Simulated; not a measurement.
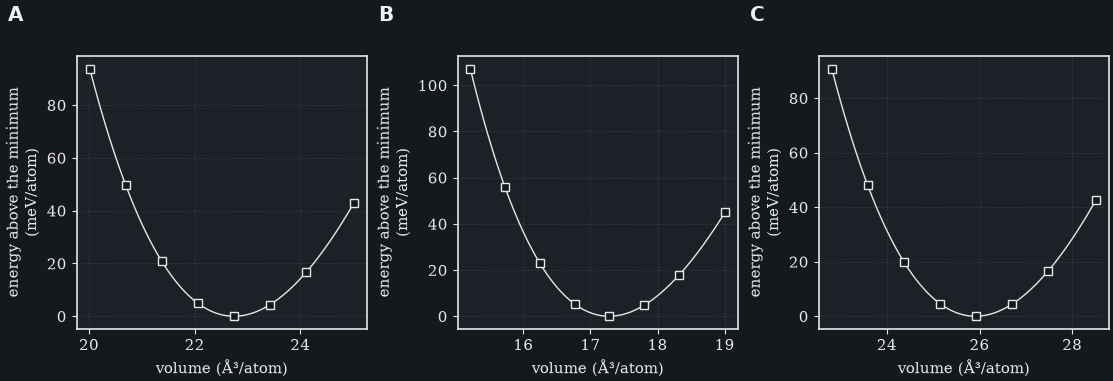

Each panel shows the energy above the minimum against volume for one of these solids: Ag, Fm-3m (No. 225); GaAs, F-43m (No. 216); YSn₃, Pm-3m (No. 221).

Computed with an electronic-structure code: third-order Birch-Murnaghan fit to density functional energies at scaled volumes of the given relaxed cell, shape and atoms relaxed at each volume; energies count from the fitted minimum; plane waves with PAW datasets, Γ-centred k mesh. Level: r2SCAN, no spin polarisation.

Which panel belongs to which solid?

A is GaAs (energy above the minimum from 0.0 meV/atom to 93.8 meV/atom, V0 22.74 Å³/atom, B0 72.4 GPa); B is Ag (energy above the minimum from 0.0 meV/atom to 107.2 meV/atom, V0 17.28 Å³/atom, B0 104 GPa); C is YSn₃ (energy above the minimum from 0.0 meV/atom to 90.8 meV/atom, V0 25.91 Å³/atom, B0 62.2 GPa).

For GaAs, limits of the calculation: a crossing between the sampled k points may be missed.

Timing: 24 of the runs behind this took 1.7 to 86 s of wall time each (median 7.9 s), on 1 to 2 threads of various AMD EPYC, Arm Neoverse and Intel Xeon processors. The hosts were shared with other jobs. The program was a development build.
